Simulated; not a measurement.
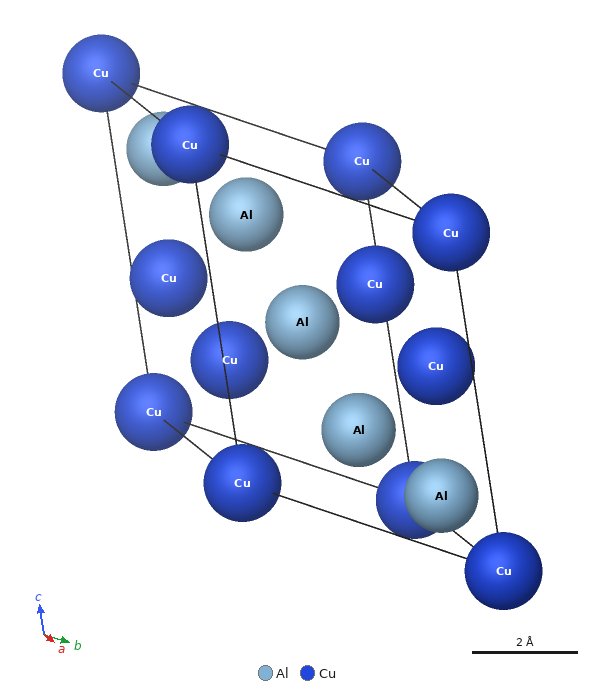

Spheres-only representation of a periodic structure, projected slightly off an axis. The wireframe shows the simulation cell.

Input for the calculation:
```yaml
crystal:
  lattice:
    - [6.047976801, -2.0500666746, -0.0183127881]
    - [6.047976801, 2.0500666746, -0.0183127881]
    - [-3.9560925489, 0.0, 5.7008785255]
  atoms:
    - { symbol: Al, position: [0.5, 0.5, 0.5] }
    - { symbol: Al, position: [0.1554961207, 0.1554961207, 0.8502548237] }
    - { symbol: Al, position: [0.8445038793, 0.8445038793, 0.1497451763] }
    - { symbol: Al, position: [0.3785787463, 0.3785787463, 0.7611356789] }
    - { symbol: Al, position: [0.6214212537, 0.6214212537, 0.2388643211] }
    - { symbol: Cu, position: [0.0, 0.0, 0.0] }
    - { symbol: Cu, position: [0.2578993297, 0.2578993297, 0.2746441681] }
    - { symbol: Cu, position: [0.7421006703, 0.7421006703, 0.7253558319] }
    - { symbol: Cu, position: [0.109491347, 0.109491347, 0.4464804537] }
    - { symbol: Cu, position: [0.890508653, 0.890508653, 0.5535195463] }
basis:
  ecutwfc: 420
kpoints:
  mp_grid: { grid: [10, 10, 8] }
  band_path:
    path:
      - [[0.0, 0.0, 0.0], [-0.29273676, 0.29273676, 0.0]]
      - [[-0.70726324, -0.29273676, 0.0], [-0.5, -0.5, 0.0], [0.0, 0.0, 0.0], [-0.5, -0.5, 0.5], [-0.74992085, -0.25007915, 0.5]]
      - [[-0.25007915, 0.25007915, 0.5], [0.0, 0.0, 0.5], [0.0, 0.0, 0.0]]
      - [[-0.5, 0.0, 0.5], [0.0, 0.0, 0.0], [-0.5, 0.0, 0.0]]
    npoints: 14
hamiltonian:
  xc: pbe
scf:
  occupations: { method: gaussian, width: 0.1 }
  n_extra_bands: 25
output:
  forces: true
  stress: true
  eigenvalues: true
  populations: true
  dos: { projected: true, de: 0.02, nscf_kmesh: { grid: [12, 12, 10] } }
  bader: true
  write_density: true
  write_potential: true
  elf: true
  volumetric_format: npy
```
Run as:
```sh
dft run input.yaml --threads 4 --pin off --max-ram 8192MiB --backend cpu --events-out ev --progress --plain --runs-dir out
```

All computed values are from DFT PBE, scalar-relativistic, plane waves, PAW. Settings: wavefunction cutoff 420 eV, a 10×10×8 sampling of the Brillouin zone, Gaussian smearing of 0.1 eV, no spin polarisation.

### What charge does Bader's analysis assign to each element?

Al +1.19 to +1.32 e; Cu -1.41 to -1.13 e.

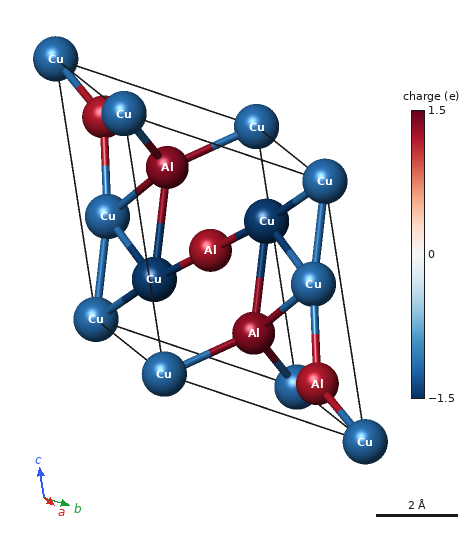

The atoms coloured by those charges.

The model was built from a structure as deposited in the Crystallography Open Database. Earlier steps of the study may have refined or changed the cell and positions. It was the input of a calculation with the program.

The PBE single point behind this (10 atoms in its input) took 2.5 min (wall time) on 4 threads of Arm Neoverse V2, with a peak memory of 2.8 GiB. The host was shared, and the program was a development build.
